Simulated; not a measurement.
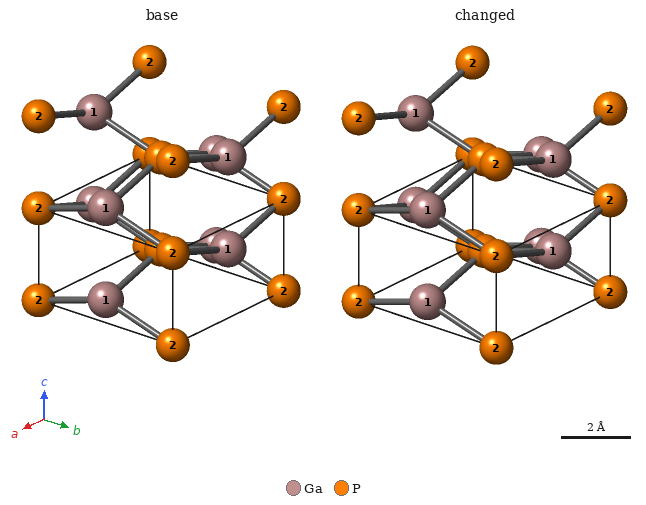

Left: a symmetric starting cell of GaP (made from another compound by putting P in place of Sb). Right: the same structure after one change, at the same scale. The picture is a ball-and-stick view of the conventional cell (2 times the calculation's cell), repeated 1 × 1 × 2 with one cell outlined, seen from a free direction. Lengths and directions refer to the drawn axes.

Method: DFT PBEsol, scalar-relativistic, plane waves, PAW. Set-up: plane-wave cutoff 420 eV; k-point mesh 16 × 16 × 16; occupations gaussian; smearing width 0.1 eV; no spin polarisation.

Which change leads from the left to the right?

Answer. The cell is strained by −0.3 % along c and +2.7 % across it (volume +5.1 %), the atoms keeping their fractional coordinates. No relaxation follows. The starting cell wasn't computed here and needn't be at equilibrium, so the pressure needn't be due to the change alone.

What does the change do?

Answer. The pressure is −12.7 GPa (not all of it need come from the change, since the unchanged cell can be under pressure at this level too). The principal stresses (compression positive) are −11.3 GPa along c and −13.4 GPa across it. All forces vanish by symmetry. Among the bonded contacts that change: Ga–P 2.655 → 2.720 Å. The space group stays I-4m2 (No. 119).

Cost: the PBEsol single point behind this (2 atoms in its input) needed 42 s of wall time on one thread (processor not recorded). Launch command: `dft run input.yaml --threads 1 --pin off --max-ram 1331MiB --backend cpu --events-out ev --progress --plain --runs-dir out`. The program was a development build.
